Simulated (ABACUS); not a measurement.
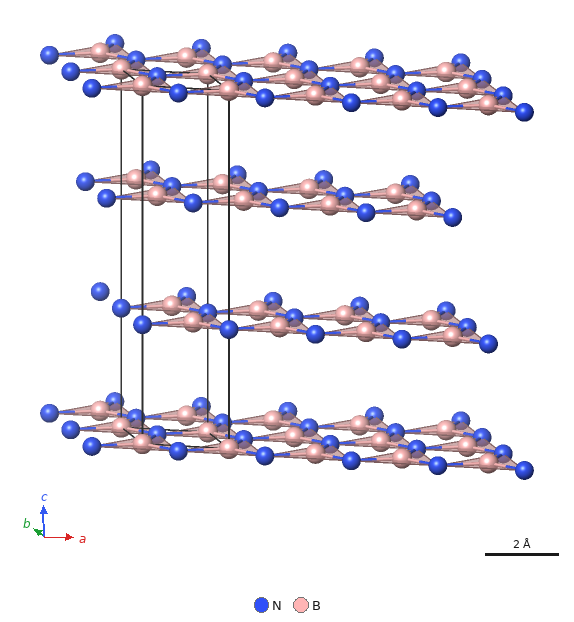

*The input geometry (polyhedral view of the cell 3 times as large as that of the calculation, set on its symmetry axes, repeated 4 × 2 × 1, seen slightly off an axis; polyhedra are completed across the faces of the cell).*

# BN: geometry relaxation (part 1 of 2)

BN (R3m, 2 atoms in the cell), computed with Kohn-Sham DFT of a periodic cell, r2SCAN, SG15 ONCV 1.2 PBE, no spin polarisation (ABACUS 3.10.1).

The structure derives from a Materials Project entry.

What the program printed
```
ABACUS v3.10.1

               Atomic-orbital Based Ab-initio Computation at UStc

 ------------------------------------------------------------------------------------

 READING GENERAL INFORMATION
                           global_out_dir = OUT.BN/
                           global_in_card = INPUT
                               pseudo_dir = ./
                              orbital_dir = ./
                                    DSIZE = 4
                                    GSIZE = 1

 READING UNITCELL INFORMATION
                                    ntype = 2
                  lattice constant (Bohr) = 1.88973
              lattice constant (Angstrom) = 1

 READING ATOM TYPE 1
                               atom label = N
                      L=0, number of zeta = 2
                      L=1, number of zeta = 2
                      L=2, number of zeta = 1
             number of atom for this type = 1

 READING ATOM TYPE 2
                               atom label = B
                      L=0, number of zeta = 2
                      L=1, number of zeta = 2
                      L=2, number of zeta = 1
             number of atom for this type = 1

                        TOTAL ATOM NUMBER = 2
DIRECT COORDINATES
    atom                   x                   y                   z     mag                  vx                  vy                  vz
taud_N1            0.6672686215        0.6672686215        0.6672686215  0.0000        0.0000000000        0.0000000000        0.0000000000
taud_B1            0.0002983785        0.0002983785        0.0002983785  0.0000        0.0000000000        0.0000000000        0.0000000000

                          Volume (Bohr^3) = 116.616
                             Volume (A^3) = 17.2806

 Lattice vectors: (Cartesian coordinate: in unit of a_0)
             +1.25311           +0.723486            +3.17678
             -1.25311           +0.723486            +3.17678
                   -0            -1.44697            +3.17678
 Reciprocal vectors: (Cartesian coordinate: in unit of 2 pi/a_0)
            +0.399006           +0.230366           +0.104928
            -0.399006           +0.230366           +0.104928
                   +0           -0.460732           +0.104928
 The esolver type has been set to : ksdft_lcao

                PAO radial cut off (Bohr) = 10

 Read in pseudopotential file is N_ONCV_PBE-1.2.upf
                     pseudopotential type = NC
          exchange-correlation functional = PBE
                 nonlocal core correction = 0
                        valence electrons = 5
                                     lmax = 1
                           number of zeta = 0
                     number of projectors = 4
                           L of projector = 0
                           L of projector = 0
                           L of projector = 1
                           L of projector = 1
 XC functional updated to : MGGA_X_R2SCAN+MGGA_C_R2SCAN
          exchange-correlation functional = MGGA_X_R2SCAN+MGGA_C_R2SCAN
                PAO radial cut off (Bohr) = 10

 Read in pseudopotential file is B_ONCV_PBE-1.2.upf
                     pseudopotential type = NC
          exchange-correlation functional = PBE
                 nonlocal core correction = 0
                        valence electrons = 3
                                     lmax = 1
                           number of zeta = 0
                     number of projectors = 4
                           L of projector = 0
                           L of projector = 0
                           L of projector = 1
                           L of projector = 1
 XC functional updated to : MGGA_X_R2SCAN+MGGA_C_R2SCAN
          exchange-correlation functional = MGGA_X_R2SCAN+MGGA_C_R2SCAN
     initial pseudo atomic orbital number = 0

 SETUP THE ELECTRONS NUMBER
             electron number of element N = 5
       total electron number of element N = 5
             electron number of element B = 3
       total electron number of element B = 3
            AUTOSET number of electrons:  = 8
                           occupied bands = 4
                                   NLOCAL = 26
                                   NBANDS = 8
                                   NBANDS = 8
                                   NLOCAL = 26

 SETUP THE PLANE WAVE BASIS
 energy cutoff for charge/potential (unit:Ry) = 400
            fft grid for charge/potential = [ 45, 45, 45 ]
                        fft grid division = [ 3, 3, 3 ]
        big fft grid for charge/potential = [ 15, 15, 15 ]
                                     nbxx = 900
                                     nrxx = 24300

 SETUP PLANE WAVES FOR CHARGE/POTENTIAL
                    number of plane waves = 15675
                         number of sticks = 921

 PARALLEL PW FOR CHARGE/POTENTIAL
     PROC   COLUMNS(POT)             PW
        1            231           3920
        2            230           3918
        3            230           3919
        4            230           3918
 --------------- sum -------------------
        4            921          15675
                            number of |g| = 1166
                                  max |g| = 36.1496
                                  min |g| = 0.223284

----------- Double Check Mixing Parameters Begin ------------
mixing_type: broyden
mixing_beta: 0.7
mixing_gg0: 1
mixing_gg0_min: 0.1
mixing_ndim: 8
----------- Double Check Mixing Parameters End ------------

 LATTICE VECTORS: (CARTESIAN COORDINATE: IN UNIT OF A0)
             +1.25311           +0.723486            +3.17678
             -1.25311           +0.723486            +3.17678
                   -0            -1.44697            +3.17678
                       right hand lattice = 1
                                   NORM_A = 3.4908
                                   NORM_B = 3.4908
                                   NORM_C = 3.4908
                           ALPHA (DEGREE) = 42.0747
                           BETA  (DEGREE) = 42.0747
                           GAMMA (DEGREE) = 42.0747

 The lattice vectors have been changed (STRU_SIMPLE.cif)

(for optimal symmetric configuration:)
                             BRAVAIS TYPE = 7
                     BRAVAIS LATTICE NAME = 07. Rhombohedral (Trigonal) cell
                                    ibrav = 7
                                    IBRAV = 7
                                  BRAVAIS = TRIGONAL (RHOMBOEDRIC) CELL
                       LATTICE CONSTANT A = 3.4908
                               COS(ALPHA) = 0.742272
Original cell was already a primitive cell.
                        ROTATION MATRICES = 12
              PURE POINT GROUP OPERATIONS = 6
                   SPACE GROUP OPERATIONS = 6
                                       C2 = 0
                                       C3 = 2
                                       C4 = 0
                                       C6 = 0
                                       S1 = 3
                                       S3 = 0
                                       S4 = 0
                                       S6 = 0
                              POINT GROUP = C_3v
                                       C2 = 0
                                       C3 = 2
                                       C4 = 0
                                       C6 = 0
                                       S1 = 3
                                       S3 = 0
                                       S4 = 0
                                       S6 = 0
               POINT GROUP IN SPACE GROUP = C_3v

 SETUP K-POINTS
                                    nspin = 1
                   Input type of k points = Monkhorst-Pack(Gamma)
                                   nkstot = 729
                       right hand lattice = 1
(for reciprocal lattice: )
                             BRAVAIS TYPE = 7
                     BRAVAIS LATTICE NAME = 07. Rhombohedral (Trigonal) cell
                                    ibrav = 7
                       right hand lattice = 1
(for k-lattice: )
                             BRAVAIS TYPE = 7
                     BRAVAIS LATTICE NAME = 07. Rhombohedral (Trigonal) cell
                                    ibrav = 7
                       right hand lattice = 1
                        ROTATION MATRICES = 12
                               nkstot_ibz = 85
K-POINTS REDUCTION ACCORDING TO SYMMETRY
     IBZ    DIRECT_X    DIRECT_Y    DIRECT_Z  WEIGHT  ibz2bz
       1  0.00000000  0.00000000  0.00000000  0.0014       0
       2  0.11111111  0.00000000  0.00000000  0.0082       1
       3  0.22222222  0.00000000  0.00000000  0.0082       2
       4  0.33333333  0.00000000  0.00000000  0.0082       3
       5  0.44444444  0.00000000  0.00000000  0.0082       4
       6  0.11111111  0.11111111  0.00000000  0.0082      10
       7  0.22222222  0.11111111  0.00000000  0.0165      11
       8  0.33333333  0.11111111  0.00000000  0.0165      12
       9  0.44444444  0.11111111  0.00000000  0.0165      13
      10 -0.11111111  0.44444444  0.00000000  0.0165      14
      11 -0.11111111  0.33333333  0.00000000  0.0165      15
      12 -0.11111111  0.22222222  0.00000000  0.0165      16
      13 -0.11111111  0.11111111  0.00000000  0.0082      17
      14  0.22222222  0.22222222  0.00000000  0.0082      20
      15  0.33333333  0.22222222  0.00000000  0.0165      21
      16  0.44444444  0.22222222  0.00000000  0.0165      22
      17 -0.22222222  0.44444444  0.00000000  0.0165      23
      18 -0.22222222  0.33333333  0.00000000  0.0165      24
      19 -0.22222222  0.22222222  0.00000000  0.0082      25
      20  0.33333333  0.33333333  0.00000000  0.0082      30
      21  0.44444444  0.33333333  0.00000000  0.0165      31
      22 -0.33333333  0.44444444  0.00000000  0.0165      32
      23 -0.33333333  0.33333333  0.00000000  0.0082      33
      24  0.44444444  0.44444444  0.00000000  0.0082      40
      25 -0.44444444  0.44444444  0.00000000  0.0082      41
      26  0.11111111  0.11111111  0.11111111  0.0027      91
      27  0.22222222  0.11111111  0.11111111  0.0082      92
      28  0.33333333  0.11111111  0.11111111  0.0082      93
      29  0.11111111  0.11111111  0.44444444  0.0082      94
      30 -0.11111111 -0.11111111  0.44444444  0.0082      95
[... 55 further k points ...]

                               nkstot now = 85
[... K-POINTS DIRECT COORDINATES: 85 rows ...]

           k-point number in this process = 85
       minimum distributed K point number = 85
[... stars of the k points ...]

[... K-POINTS CARTESIAN COORDINATES: 85 rows ...]

[... K-POINTS DIRECT COORDINATES: 85 rows ...]

 SETUP PLANE WAVES FOR WAVE FUNCTIONS
     energy cutoff for wavefunc (unit:Ry) = 100
              fft grid for wave functions = [ 45, 45, 45 ]
                    number of plane waves = 2865
                         number of sticks = 291

 PARALLEL PW FOR WAVE FUNCTIONS
     PROC   COLUMNS(POT)             PW
        1             73            718
        2             73            716
        3             72            715
        4             73            716
 --------------- sum -------------------
        4            291           2865

 SET NONLOCAL PSEUDOPOTENTIAL PROJECTORS
 SET NONLOCAL PSEUDOPOTENTIAL PROJECTORS
 max number of nonlocal projetors among all species is 4

 -------------------------------------------
 SELF-CONSISTENT
 -------------------------------------------

 SETUP SEARCHING RADIUS FOR PROGRAM TO SEARCH ADJACENT ATOMS
                  longest orb rcut (Bohr) = 7
   longest nonlocal projector rcut (Bohr) = 1.94
                     search radius (Bohr) = 17.9
              searching radius is (Bohr)) = 17.9
         searching radius unit is (Bohr)) = 1.89
                         PeriodicBoundary = 1
                        Radius(unit:lat0) = 9.46
                                   glayer = [ 6, 6, 6 ]
                             glayer_minus = [ 5, 5, 5 ]

Find the coordinate range of the input atom(unit:lat0).
                                  min_tau = [ -12.5, -14.5, -47.6 ]
                                  max_tau = [ 12.5, 14.5, 54 ]
                                BoxNumber = [ 11, 11, 11 ]

 SETUP EXTENDED REAL SPACE GRID FOR GRID INTEGRATION
                          real space grid = [ 45, 45, 45 ]
                 big cell numbers in grid = [ 15, 15, 15 ]
             meshcell numbers in big cell = [ 3, 3, 3 ]
                        extended fft grid = [ 27, 27, 27 ]
                dimension of extened grid = [ 70, 70, 70 ]
                            UnitCellTotal = 125
              Atom number in sub-FFT-grid = 2
    Local orbitals number in sub-FFT-grid = 26
                                ParaV.nnr = 21859
                                 init_chg = atomic

 LCAO ALGORITHM --------------- ION=   1  ELEC=   1--------------------------------

 Density error is 0.204541975171
----------------------------------------------------------
     Energy           Rydberg                 eV
----------------------------------------------------------
 E_KohnSham     -25.6334857757       -348.7614661515
 E_Harris       -23.5684003620       -320.6645376691
 E_Fermi        0.4568979583         6.2164156368
----------------------------------------------------------

 LCAO ALGORITHM --------------- ION=   1  ELEC=   2--------------------------------

 Density error is 0.0834974195932
----------------------------------------------------------
     Energy           Rydberg                 eV
----------------------------------------------------------
 E_KohnSham     -25.7039852048       -349.7206600932
 E_Harris       -26.1830782550       -356.2390554480
 E_Fermi        0.5958952209         8.1075704150
----------------------------------------------------------

 LCAO ALGORITHM --------------- ION=   1  ELEC=   3--------------------------------

 Density error is 0.0251844749688
----------------------------------------------------------
     Energy           Rydberg                 eV
----------------------------------------------------------
 E_KohnSham     -25.7144755886       -349.8633890865
 E_Harris       -25.5930777229       -348.2116863890
 E_Fermi        0.5780756184         7.8651222856
----------------------------------------------------------

 LCAO ALGORITHM --------------- ION=   1  ELEC=   4--------------------------------

 Density error is 0.00324889858638
----------------------------------------------------------
     Energy           Rydberg                 eV
----------------------------------------------------------
 E_KohnSham     -25.7146985458       -349.8664225756
 E_Harris       -25.7262791873       -350.0239852860
 E_Fermi        0.5892909617         8.0177148586
----------------------------------------------------------

 LCAO ALGORITHM --------------- ION=   1  ELEC=   5--------------------------------

 Density error is 0.000198859482436
----------------------------------------------------------
     Energy           Rydberg                 eV
----------------------------------------------------------
 E_KohnSham     -25.7147009200       -349.8664548780
 E_Harris       -25.7141655994       -349.8591714679
 E_Fermi        0.5893251110         8.0181794839
----------------------------------------------------------

 LCAO ALGORITHM --------------- ION=   1  ELEC=   6--------------------------------

 Density error is 6.72855990348e-05
----------------------------------------------------------
     Energy           Rydberg                 eV
----------------------------------------------------------
 E_KohnSham     -25.7147009591       -349.8664554099
 E_Harris       -25.7146631510       -349.8659410037
 E_Fermi        0.5893827243         8.0189633528
----------------------------------------------------------

 LCAO ALGORITHM --------------- ION=   1  ELEC=   7--------------------------------

 Density error is 4.15034318645e-06
----------------------------------------------------------
     Energy           Rydberg                 eV
----------------------------------------------------------
 E_KohnSham     -25.7147009609       -349.8664554337
 E_Harris       -25.7147001057       -349.8664437993
 E_Fermi        0.5893872442         8.0190248497
----------------------------------------------------------

 LCAO ALGORITHM --------------- ION=   1  ELEC=   8--------------------------------

 Density error is 7.6707858276e-07
----------------------------------------------------------
     Energy           Rydberg                 eV
----------------------------------------------------------
 E_KohnSham     -25.7147009609       -349.8664554338
 E_Harris       -25.7147031504       -349.8664852235
 E_Fermi        0.5893862374         8.0190111520
----------------------------------------------------------

 LCAO ALGORITHM --------------- ION=   1  ELEC=   9--------------------------------

 Density error is 9.60933991801e-08
----------------------------------------------------------
     Energy           Rydberg                 eV
----------------------------------------------------------
 E_KohnSham     -25.7147009609       -349.8664554338
 E_KS(sigma->0) -25.7147009609       -349.8664554338
 E_Harris       -25.7147006493       -349.8664511950
 E_band         -1.5812368279        -21.5138307468
 E_one_elec     -6.5188539619        -88.6935583111
 E_Hartree      7.4596089087         101.4931860095
 E_xc           -7.3483953121        -99.9800474006
 E_Ewald        -19.3070605956       -262.6860357317
 E_entropy(-TS) -0.0000000000        -0.0000000000
 E_descf        0.0000000000         0.0000000000
 E_exx          0.0000000000         0.0000000000
 E_Fermi        0.5893858327         8.0190056453
----------------------------------------------------------

 charge density convergence is achieved
 final etot is -349.86645543 eV
 EFERMI = 8.0190056453 eV

 STATE ENERGY(eV) AND OCCUPATIONS    NSPIN == 1
 1/85 kpoint (Cartesian) = 0.0000 0.0000 0.0000 (490 pws)
       1       -14.0454     0.00274348
       2        1.00410     0.00274348
       3        3.48144     0.00274348
       4        3.48144     0.00274348
       5        10.9937    3.98897e-29
       6        17.1970    5.23471e-83
       7        17.1970    5.23471e-83
       8        19.4955        0.00000

 2/85 kpoint (Cartesian) = 0.044334 0.025596 0.011659 (498 pws)
       1       -13.8668      0.0164609
       2        1.25571      0.0164609
       3        2.44124      0.0164609
       4        3.01500      0.0164609
       5        11.5118    7.55856e-33
       6        17.1284    1.23882e-81
       7        18.2819        0.00000
       8        18.5231        0.00000

 3/85 kpoint (Cartesian) = 0.088668 0.051192 0.023317 (495 pws)
       1       -13.1509      0.0164609
       2      0.0772310      0.0164609
       3        2.01152      0.0164609
       4        2.02577      0.0164609
       5        12.7292    2.01439e-43
       6        16.2270    8.37179e-74
       7        17.0806    3.22464e-81
       8        21.0644        0.00000

 4/85 kpoint (Cartesian) = 0.13300 0.076789 0.034976 (487 pws)
       1       -12.0609      0.0164609
       2       -2.46878      0.0164609
       3        1.11735      0.0164609
       4        3.14825      0.0164609
       5        12.9773    1.40946e-45
       6        14.8473    8.06621e-62
       7        17.4081    4.61496e-84
       8        23.9533        0.00000

 5/85 kpoint (Cartesian) = 0.17734 0.10238 0.046635 (482 pws)
       1       -11.0352      0.0164609
       2       -4.31046      0.0164609
       3       0.606114      0.0164609
       4        4.24196      0.0164609
       5        11.2359    1.88465e-30
       6        15.4030    1.20126e-66
       7        18.8633        0.00000
       8        22.2867        0.00000

 6/85 kpoint (Cartesian) = 0.0000 0.051192 0.023317 (497 pws)
       1       -13.8526      0.0164609
       2        1.11842      0.0164609
       3        2.46048      0.0164609
       4        2.99946      0.0164609
       5        11.7304    9.55028e-35
       6        17.0776    3.42473e-81
       7        18.2841        0.00000
       8        18.5360        0.00000

[... levels at 79 further k points ...]

 correction force for each atom along direction 1 is -0.0724676
 correction force for each atom along direction 2 is 0.0115160
 correction force for each atom along direction 3 is 0.000251973
------------------------------------------------------------------------------------------
 TOTAL-FORCE (eV/Angstrom)
------------------------------------------------------------------------------------------
                        N1         0.0000000000         0.0000000000         0.0083217547
                        B1         0.0000000000         0.0000000000        -0.0083217547
------------------------------------------------------------------------------------------

----------------------------------------------------------------
 TOTAL-STRESS (KBAR)
----------------------------------------------------------------
         0.7182197569         0.0000000000         0.0000000000
         0.0000000000         0.7182197569         0.0000000000
         0.0000000000         0.0000000000        -0.0528172446
----------------------------------------------------------------
 TOTAL-PRESSURE: 0.461207 KBAR

 --------------------------------------------
 !FINAL_ETOT_IS -349.8664554338426456 eV
 --------------------------------------------
```
